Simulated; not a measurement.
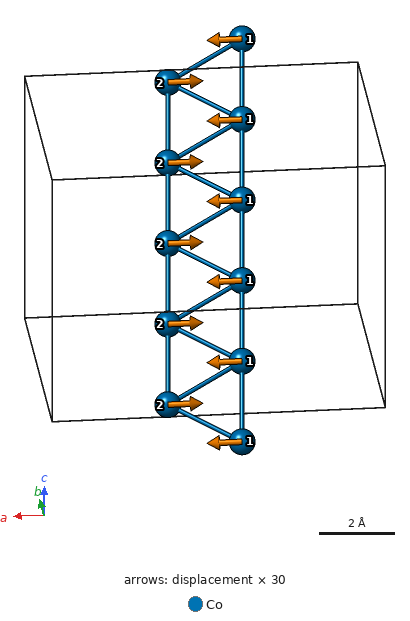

This is a relaxation of a wire of composition Co. The starting structure is drawn; orange arrows show the displacements (the part carried along by the change of the cell is left out), magnified 30 times.

The picture is a ball-and-stick view of the 3 repeat of the cell, with the vacuum cut short, seen from a free direction.

Case: strip chain of atoms.

Level of theory: DFT PBE, scalar-relativistic, plane waves, PAW.

Input file:
```yaml
crystal:
  lattice:
    - [11.0, 0.0, 0.0]
    - [0.0, 9.3, 0.0]
    - [0.0, 0.0, 2.3635582777]
  atoms:
    - { symbol: Co, position: [0.4087820562, 0.5, 0.0], spin: 1.84 }
    - { symbol: Co, position: [0.5912179438, 0.5, 0.5], spin: 1.84 }
basis:
  ecutwfc: 420
kpoints:
  mp_grid: { grid: [1, 1, 27] }
hamiltonian:
  xc: pbe
scf:
  occupations: { method: gaussian, width: 0.05 }
output:
  forces: true
  stress: true
  eigenvalues: true
  populations: true
  write_density: true
  write_potential: true
  elf: true
  volumetric_format: npy
magnetization:
  spin_polarized: true
relax:
  adjacent_minimum: "off"
  f_tol: 0.01
  max_steps: 45
  cell: { fix: [a, b, alpha, beta, gamma], stress_tol: 0.03 }
```

Run as
```bash
dft run input.yaml --threads 2 --pin off --max-ram 5120MiB --backend cpu --events-out ev --progress --plain --runs-dir out
```

Question: Describe the change and its energy.

Answer: Over 4 accepted moves (5 points after the start) the energy falls by 35.3 meV per cell of the calculation. The largest force component goes from 0.62 to 0.0014 eV/Å. The SCF was repeated once at an unchanged geometry on a basis and grid sized afresh for the cell, which shifted the energy by 0.4 meV per cell of the calculation at most. The largest moves relative to the structure's centre, 0.032 Å, are those of Co1 and Co2. Along the periodic axis the drawn cell goes c 7.091 → 6.972 Å (−1.7 %). Among the contacts that change: Co1–Co2 2.329 → 2.263 Å, Co1–Co1 2.364 → 2.324 Å.

Limits of the set-up: the k-point mesh may be coarse for a cell with partly filled bands.

Cost: a run of the PBE cell relaxation behind this (2 atoms in its input) took 41 s of wall time on 2 threads of Arm Neoverse V2, with a peak memory of 0.61 GiB. The host was shared with other jobs. The program was a development build.
